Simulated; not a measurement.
Ti₂O: single-point calculation (part 1 of 2)

The run: single-point calculation of Ti₂O (slab, 15 atoms in the cell). Method and program: DFT PBE, scalar-relativistic, plane waves, PAW, no spin polarisation.

The structure derives from an entry of the Crystallography Open Database. It belongs to a series of runs on one base structure; here: (0 1 1) slab cut from the bulk. Figures and captions count atoms from 1; the log counts them from 0 in places.

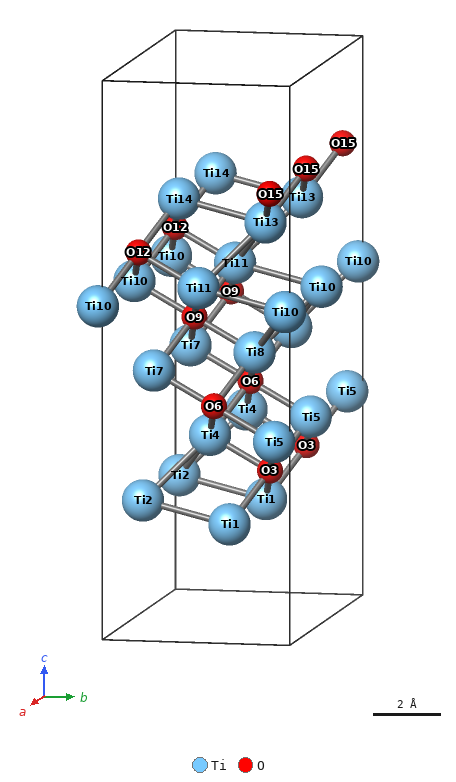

**Figure 1.** The structure (ball-and-stick view of the 2 × 1 repeat of the cell, with the vacuum cut short, seen slightly off an axis; atoms are numbered from 1 in the order of the input). An atom can appear more than once, as a periodic image.

**Input file**
```yaml
crystal:
  lattice:
    - [2.9789705396, 0.0, 0.0]
    - [-1.4894852698, 5.4540474749, 0.0]
    - [0.0, 0.0, 25.4546533568]
  atoms:
    - { symbol: Ti, position: [0.8221101094, 0.6442202188, 0.2946416082] }
    - { symbol: Ti, position: [0.5660167432, 0.1320334865, 0.3124121179] }
    - { symbol: O, position: [0.3881268526, 0.7762537053, 0.3481748107] }
    - { symbol: Ti, position: [0.210236962, 0.420473924, 0.3839375034] }
    - { symbol: Ti, position: [0.9541435959, 0.9082871917, 0.4017080132] }
    - { symbol: O, position: [0.7762537053, 0.5525074105, 0.437470706] }
    - { symbol: Ti, position: [0.5983638146, 0.1967276293, 0.4732333987] }
    - { symbol: Ti, position: [0.3422704485, 0.684540897, 0.4910039085] }
    - { symbol: O, position: [0.1643805579, 0.3287611158, 0.5267666013] }
    - { symbol: Ti, position: [0.9864906673, 0.9729813346, 0.562529294] }
    - { symbol: Ti, position: [0.7303973011, 0.4607946022, 0.5802998038] }
    - { symbol: O, position: [0.5525074105, 0.105014821, 0.6160624966] }
    - { symbol: Ti, position: [0.3746175199, 0.7492350398, 0.6518251893] }
    - { symbol: Ti, position: [0.1185241537, 0.2370483075, 0.6695956991] }
    - { symbol: O, position: [0.9406342631, 0.8812685263, 0.7053583918] }
basis:
  ecutwfc: 420
kpoints:
  mp_grid: { grid: [12, 7, 1] }
hamiltonian:
  xc: pbe
scf:
  occupations: { method: gaussian, width: 0.1 }
output:
  forces: true
  stress: true
  eigenvalues: true
  write_density: true
  write_potential: true
  elf: true
  volumetric_format: npy
efield:
  axis: 3
  dipole_correction: true
  ramp_width: 0.04
```

Run on 2 threads of Arm Neoverse V2, 24 GiB of memory available, shared host.

Launched with:
```bash
dft run input.yaml --threads 2 --pin off --max-ram 5120MiB --backend cpu --events-out ev --progress --plain --runs-dir out
```

**Output**
```
Warning: crystal.symmetry: narrowed to the stabiliser of the k-point mesh — unitary ops 2 → 1; excluded 1 operation that carries a point of the 12×7×1 mesh (shift [0, 0, 0]) off the mesh (the run samples exactly the mesh kpoints.mp_grid names, as under crystal.symmetry.detect: false, and its converged state has the mesh's symmetry, not the crystal's; ε∞, the Born charges and the force constants of a linear response (`dielectric:` by the response, `phonons.method: dfpt`) are averaged over those of the crystal's operations that the state keeps within a tolerance, where `mesh_tensors`, `unaveraged_element` or `gamma_mean_max_change_ev_ang2` stands beside them; a row that `dielectric.field_direction` solves alone is averaged likewise, with nothing beside; a Γ-centred mesh of equal divisions is mapped onto itself by every operation and keeps the whole group, as does a half-shifted one under kpoints.further_shifts: images)
Engine: dft, aarch64-unknown-linux-gnu
Pseudopotentials: kind: paw
Pseudopotential: Ti, paw, valence charge 12, recommended cutoff 420 eV (normal), Ti.paw
Pseudopotential: O, paw, valence charge 6, recommended cutoff 420 eV (normal), O.paw
Functional definition: PBE
  parameter kappa = 0.804
  parameter beta = 0.06672455060314922
  exchange = pbe_x(kappa = kappa, mu = beta*pi^2/3)
  correlation = pbe_c(beta = beta)
Crystal: 15 atoms, lattice volume = 413.573 Å³
Basis set: ecut = 420 eV, 8055 PW (Γ), exchange–correlation on 40×80×360 points (8 copies of the dense FFT grid, shifted against one another)
Bands: 90, of which v1, the nominal top of the filled ones, is band 75 counted from 1 (74 counted from 0)
Symmetry: 1 space group operations
k-points: 43 of 84 (time reversal used)
Non-local potential: Ti, projectors of the file, l = 0: 3, l = 1: 2, l = 2: 3, l = 3: 1
Non-local potential: O, projectors of the file, l = 0: 2, l = 1: 2, l = 2: 1
PAW form: soft (Blöchl's): semilocal exchange-correlation on the pseudo side does not see the compensation charge
PAW one-centre angular grid: Ti, 590 points (default); XC on 64 Gauss nodes
PAW one-centre angular grid: O, 110 points (default); XC on 64 Gauss nodes
Initial density: superposition of atomic densities (neutral atoms: chi_scale 0, normalization atom), corrected by the library's trained network
Initial wavefunctions: pseudopotential atomic-orbital guess
Functional: x = pbe(κ = 0.804, μ = 0.2195149727645171), c = pbe(β = 0.06672455060314922)
SCF iter   1: F=—  HF=-27843.107272 eV  |F-HF|=—  |Δ(HF+E_count)|=         —  Δρ=7.65e-3  dr2=4.09e-1  ethr=1.77e-3  p=-0.013 e·Å  D=-5.60e-3 V/Å  ΔV_dip=0.14 eV  dr2_dipole=8.76e-4  V_vac-E_F(+/−)=4.50/4.36 eV  ⟨swp⟩=8.1  Hψ=16920  notcnv=0
efield: sawtooth ramp at fractional position 0.9800 (placed from the atoms, in the widest stretch of the axis that holds none; the zero of the levels goes with the place), width 0.0400; the density the first Hamiltonian is built on has a dipole p = -0.013 e·Å; the dipole correction subtracts the counter field D = -5.60e-3 V/Å, which shifts the + side's vacuum level by +0.14 eV against the − side's; the planar-averaged density in the ramp window peaks in size at 7.4e-5 e/Å³
preconditioner: auto → LDOS  [metal: Δε(μ)=0.006 eV  Ē_g=7.109 eV  σ=0.100 eV  W_gap=0.03  n_scr=72 (ndim 8)  ℏωp=15.3 eV  f_vac=0.487  D(μ)=13.95/eV (n_scr^D=104)  β→1.0]
SCF iter   2: F=—  HF=-27843.107518 eV  |F-HF|=—  |Δ(HF+E_count)|=   2.46e-4  Δρ=5.54e-3  dr2=1.88e-1  ethr=2.73e-4  p=-0.032 e·Å  D=-1.41e-2 V/Å  ΔV_dip=0.36 eV  dr2_dipole=2.59e-3  V_vac-E_F(+/−)=4.68/4.32 eV  ⟨swp⟩=3.0  Hψ=8221  notcnv=0  defer=233
SCF iter   3: F=—  HF=-27843.086300 eV  |F-HF|=—  |Δ(HF+E_count)|=   2.12e-2  Δρ=1.63e-3  dr2=1.74e-2  ethr=1.26e-4  p=-0.033 e·Å  D=-1.44e-2 V/Å  ΔV_dip=0.37 eV  dr2_dipole=1.33e-4  V_vac-E_F(+/−)=4.67/4.30 eV  ⟨swp⟩=2.0  Hψ=5471  notcnv=0  defer=233
SCF iter   4: F=—  HF=-27843.085945 eV  |F-HF|=—  |Δ(HF+E_count)|=   3.54e-4  Δρ=5.36e-4  dr2=2.17e-3  ethr=1.16e-5  p=-0.036 e·Å  D=-1.55e-2 V/Å  ΔV_dip=0.40 eV  dr2_dipole=2.25e-4  V_vac-E_F(+/−)=4.68/4.28 eV  ⟨swp⟩=2.3  Hψ=5039  notcnv=0  defer=233
SCF iter   5: F=—  HF=-27843.085943 eV  |F-HF|=—  |Δ(HF+E_count)|=   2.40e-6  Δρ=2.08e-4  dr2=3.32e-4  ethr=1.45e-6  p=-0.037 e·Å  D=-1.60e-2 V/Å  ΔV_dip=0.41 eV  dr2_dipole=3.43e-5  V_vac-E_F(+/−)=4.68/4.27 eV  ⟨swp⟩=2.3  Hψ=5235  notcnv=0  defer=233
SCF iter   6: F=—  HF=-27843.086044 eV  |F-HF|=—  |Δ(HF+E_count)|=   1.01e-4  Δρ=8.36e-5  dr2=4.71e-5  ethr=2.21e-7  p=-0.037 e·Å  D=-1.63e-2 V/Å  ΔV_dip=0.41 eV  dr2_dipole=3.12e-7  V_vac-E_F(+/−)=4.68/4.26 eV  ⟨swp⟩=2.0  Hψ=4481  notcnv=0  defer=233
SCF iter   7: F=—  HF=-27843.085840 eV  |F-HF|=—  |Δ(HF+E_count)|=   2.04e-4  Δρ=3.07e-5  dr2=5.38e-6  ethr=3.14e-8  p=-0.038 e·Å  D=-1.64e-2 V/Å  ΔV_dip=0.42 eV  dr2_dipole=1.63e-9  V_vac-E_F(+/−)=4.67/4.26 eV  ⟨swp⟩=2.2  Hψ=5660  notcnv=0  defer=210
SCF iter   8: F=—  HF=-27843.085844 eV  |F-HF|=—  |Δ(HF+E_count)|=   4.03e-6  Δρ=1.36e-5  dr2=1.06e-6  ethr=3.59e-9  p=-0.038 e·Å  D=-1.65e-2 V/Å  ΔV_dip=0.42 eV  dr2_dipole=2.53e-8  V_vac-E_F(+/−)=4.67/4.25 eV  ⟨swp⟩=2.4  Hψ=5572  notcnv=0  defer=210
SCF iter   9: F=—  HF=-27843.085845 eV  |F-HF|=—  |Δ(HF+E_count)|=   9.38e-7  Δρ=8.98e-6  dr2=1.11e-6  ethr=7.04e-10  p=-0.038 e·Å  D=-1.65e-2 V/Å  ΔV_dip=0.42 eV  dr2_dipole=2.73e-7  V_vac-E_F(+/−)=4.67/4.25 eV  ⟨swp⟩=2.6  Hψ=5461  notcnv=0  defer=210
SCF iter  10: F=—  HF=-27843.085845 eV  |F-HF|=—  |Δ(HF+E_count)|=   3.04e-7  Δρ=5.43e-6  dr2=3.97e-7  ethr=7.04e-10  p=-0.038 e·Å  D=-1.65e-2 V/Å  ΔV_dip=0.42 eV  dr2_dipole=1.26e-7  V_vac-E_F(+/−)=4.67/4.25 eV  ⟨swp⟩=1.7  Hψ=3979  notcnv=0  defer=210
SCF iter  11: F=-27843.085845 eV  HF=-27843.085845 eV  |F-HF|=1.15e-8  |Δ(HF+E_count)|=   1.31e-7  Δρ=1.56e-6  dr2=2.88e-8  ethr=6.67e-11  p=-0.038 e·Å  D=-1.65e-2 V/Å  ΔV_dip=0.42 eV  dr2_dipole=7.45e-9  V_vac-E_F(+/−)=4.67/4.25 eV  ⟨swp⟩=21.6  Hψ=32935  notcnv=0
SCF 1 converged in 11 iterations: F = -27843.085845 eV  dr2 = 2.88e-8
  greatest PAW one-centre occupation: 0.999 electrons in one spin orbital (limit 2), on the Ti atom at site 12 (counted from 0), in its partial waves of l = 0
```

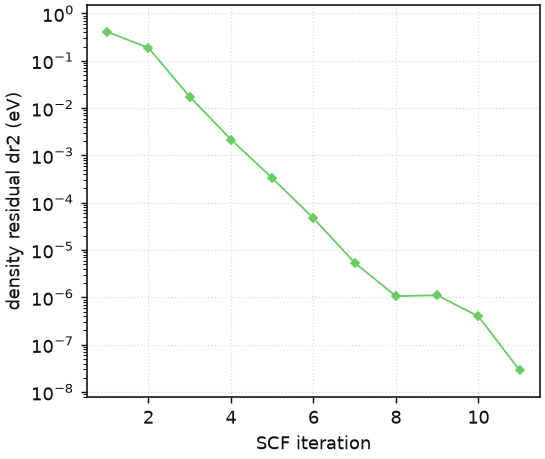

**Figure 2.** Convergence of the self-consistent field: density residual dr2 against the SCF iteration. The residual falls almost steadily, with no more than small rises.

```
WARN: The output density's exchange-correlation potential varies sharply where the density is thin. Do not read a vacuum level from v_tot or v_xc, or from such a field of the output density. On a cell that repeats whose density bears no net charge and no dipole along the vacuum's axis use v_es (v_loc + v_h of the components); under efield.dipole_correction with no amplitude use v_es + v_field, which holds any external_charges[].barrier, or the levels of the report's work_function block, which leave it out; under a non-zero efield.amplitude the vacuum is tilted and has no level; on a cell that repeats and bears such a dipole with no correction it is tilted too, and efield.dipole_correction with no amplitude gives each side of its ramp a level where efield: is served; in a cell that repeats whose density bears a net charge (total_charge, or a fill off its count) it is curved and has none; of a slab under crystal.periodic whose density bears no net charge use v_es, which has a level on each side, short of where the two are joined; of another it falls or rises all the way out and has none; of a slab beside external_charges read slab_vacuum_level instead, which it has where they leave it neutral. The grid or the basis barely resolves most such structure, and the values can differ between equally converged runs; as a rule a tighter scf.convergence.dr2_threshold does not remove it. Where the density itself ripples (under the LDA too) a higher basis.ecutwfc lessens it. The files hold the spikes' plane waves up to the density's cutoff. Files: v_tot_of_output_density and the like, and their columns of v_z.tsv (output.write_potential); v_xc_of_output_density and the like, and their columns of v_comp_z.tsv (output.write_potential_components). Measured: with its Gaussian average of σ = 0.25 Å subtracted twice, the exchange-correlation potential is over 0.1 eV at 6 of the grid points where the equally averaged density (valence and model cores) is under 1e-3 e/Å³, and 0.201 eV at the most among them, at an averaged density of 1.5e-7 e/Å³. The input density's (outcome.potential() and, of a run that writes arrays, v_tot and v_xc) is over 0.1 eV, so measured, at 18 points of its own thin density, 0.126 eV at the most. See output.write_potential in the manual, Limitations
SCF converged after 11 iterations
Free energy (F): -27843.085845 eV
Harris-Foulkes:  -27843.085845 eV  (|F-HF|=1.15e-8)
Internal energy: -27843.015031 eV  (E = F + TS)
E sigma→0 (E₀):  -27843.050438 eV
Entropy (-TS):   -0.070814 eV (-4.721 meV/atom)
Fermi energy:    4.350824 eV
Dipole field:    D = -0.016437 V/Å  (p = -0.037568 e·Å, saw-weighted, corrected)
Work function:   Φ+ = 4.6716 eV   Φ− = 4.2532 eV
Levels:          The Fermi level and band energies are counted from a zero that moves with the ramp; work functions are not
--- Per-component energies (eV) ---
  E_band       = -2932.020426
  E_kinetic    = 3595.607531
  E_local      = -172693.635664  (includes V_loc(G=0)·N_el)
  E_nonlocal   = 318.221757
  E_hartree    = 84710.685169
  E_xc         = -1343.662615
  E_vxc        = -1690.696167  (∫ρ·V_xc dr)
  E_paw        = -11263.609045  (= ΣΔE_a)
  E_vpaw       = -1882.367253  (= ΣTr[D̂ρ^β])
  E_aug_tail   = 0.013195  (compensation charges beyond the density's cutoff)
  E_efield     = 0.000309  (sawtooth field / dipole correction)
  E_vefield    = -0.561202  (∫n·V_field dr)
  E_ewald      = 68833.364332
  E_smearing   = -0.070814  (= −TS)
  E_closure    = -0.000000  (closes the sum)
  Σ components = -27843.085845   (vs F -27843.085845, Δ=0.00e0)
```

The PBE single point behind this (15 atoms in its input) took 3.1 min (wall time) on 2 threads of Arm Neoverse V2. The machine was shared, so the time is rough. The program was a development build.
